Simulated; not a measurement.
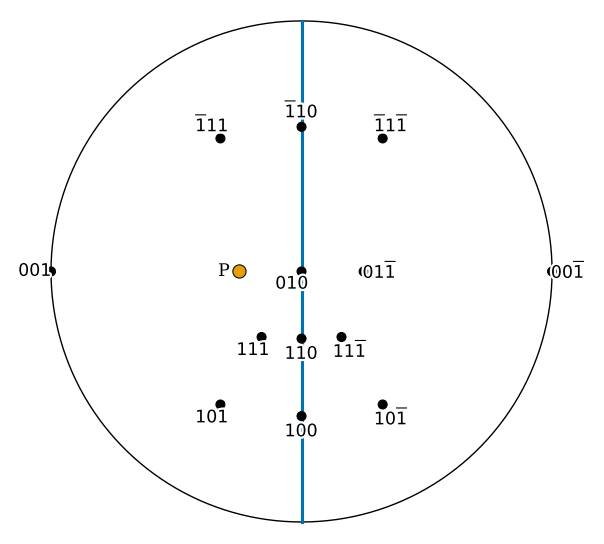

For CdTe, the end point of a relaxation with DFT PBE, scalar-relativistic, plane waves, PAW; the starting structure was generated, so it need not be a known form of this composition: stereographic projection of plane normals (upper hemisphere) centred on (0 1 0). Symmetry computed with spglib at a tolerance of 0.002 Å; standard conventional cell.

a = 4.674 Å, b = 4.674 Å, c = 7.665 Å, α = 90.00°, β = 90.00°, γ = 120.00°.

Index the pole marked P.

P is (0 1 1), in four indices (0 1 −1 1), 27.8° from the centre.

Which zone does the coloured great circle trace?

The zone [0 0 1]: its poles satisfy l = 0.

What is the angle between the normals of (0 0 1) and (0 0 −1), and what are their d_hkl = 1/|g|?

180.0°; d = 7.665 Å and 7.665 Å.

Run time: a run of the PBE cell relaxation behind this (4 atoms in its input) needed 36 s (wall time) on one thread of Intel Xeon Platinum 8488C (Sapphire Rapids), with a peak memory of 0.54 GiB. The host was shared, so the time is rough. The program was a development build.
